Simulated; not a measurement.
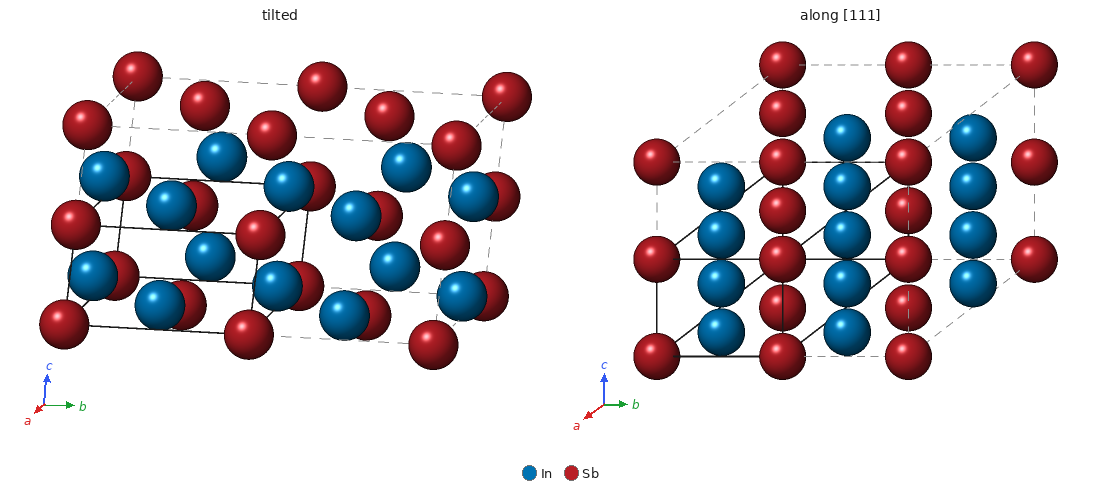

An orthographic spheres-only view of the structure, slightly off an axis and along [111]. One conventional unit cell is drawn solid; the view covers 1×2×2 cells.

The structure is one of InSb. Its lattice is base-centred monoclinic, its space group Cm (No. 8). The cell comprises 2 formula units: 2 In, 2 Sb.

The initial geometry was a structure listed in the Materials Project. The cell was then strained or its atoms displaced on purpose. It was run through an electronic-structure code as a DFT input.

The PBEsol single point behind this (2 atoms in its input) took 81 s of wall time on one thread of AMD EPYC 9R45 (Zen 5), with a peak memory of 2.4 GiB. The host was shared, so the time is rough. The program was a development build.
